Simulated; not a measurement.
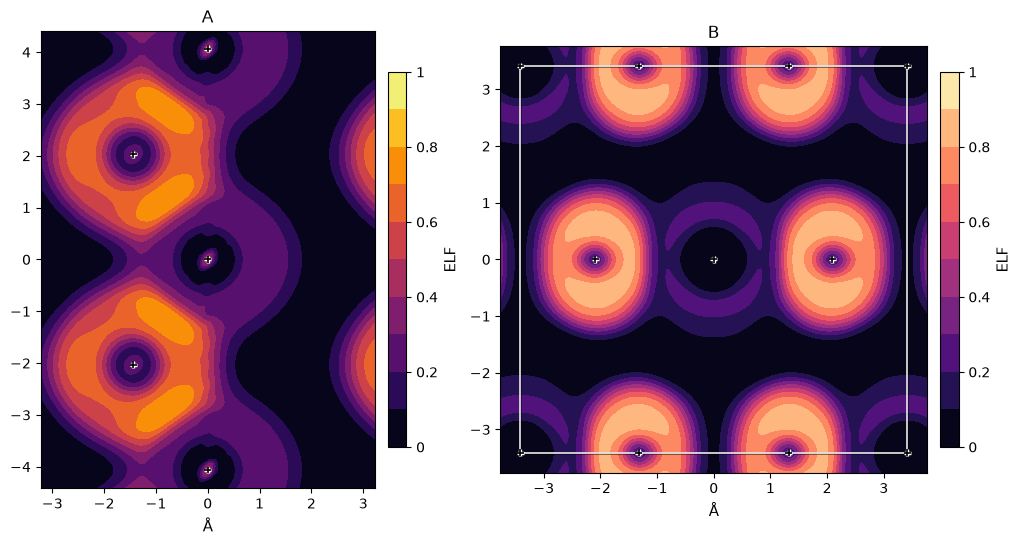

The ELF of 2 systems, each on a plane through atoms (crosses mark nuclei in the plane).

Level of theory: DFT PBE, scalar-relativistic, plane waves, PAW.

System 1: GaAs, the (110) plane of the conventional cell. Space group F-43m.

System 2: SnO₂, the (001) plane of the calculation cell. Space group P4₂/mnm; a cell that goes back to a database of computed crystals (as listed there, or changed since), not necessarily the ambient phase.

```
Sn O
1.0
    -4.82719   -4.82719    0.00000
     4.82719   -4.82719    0.00000
     0.00000    4.82719    6.47630
Sn O
8 16
Direct
  0.12500 0.62500 0.25000
  0.37500 0.87500 0.75000
  0.62500 0.12500 0.25000
  0.87500 0.37500 0.75000
  0.00000 0.00000 0.00000
  0.25000 0.25000 0.50000
  0.50000 0.50000 0.00000
  0.75000 0.75000 0.50000
  0.12500 0.31842 0.25000
  0.37500 0.56842 0.75000
  0.62500 0.81842 0.25000
  0.87500 0.06842 0.75000
  0.12500 0.93158 0.25000
  0.37500 0.18158 0.75000
  0.62500 0.43158 0.25000
  0.87500 0.68158 0.75000
  0.19342 0.50000 0.00000
  0.44342 0.75000 0.50000
  0.69342 0.00000 0.00000
  0.94342 0.25000 0.50000
  0.80658 0.50000 0.00000
  0.05658 0.75000 0.50000
  0.30658 0.00000 0.00000
  0.55658 0.25000 0.50000
```

**Match each panel to its system.**

Panel A is system 1, GaAs: the plane holds Ga and As. Ga–As (2.49 Å): the ELF peaks at about 0.80 between the atoms; a shared electron pair. Panel B is system 2, SnO₂: the plane holds Sn and O. Sn–O (2.09 Å): the ELF peaks at about 0.80 in the valence shell of O, 0.6 Å from its nucleus, and is about 0.25 at the midpoint: no localised pair shows between them.

Wall-clock times: PBE single point (24 atoms), 4.1 s on 4 threads of Intel Xeon Platinum 8488C (Sapphire Rapids); PBE cell relaxation (2 atoms), 33 s on one thread of Arm Neoverse V2. Launch command of the longer: `dft run input.yaml --threads 1 --pin off --max-ram 2560MiB --backend cpu --events-out ev --progress --plain --runs-dir out`. This isn't a like-for-like benchmark. The hosts were shared with other jobs. The program was a development build.
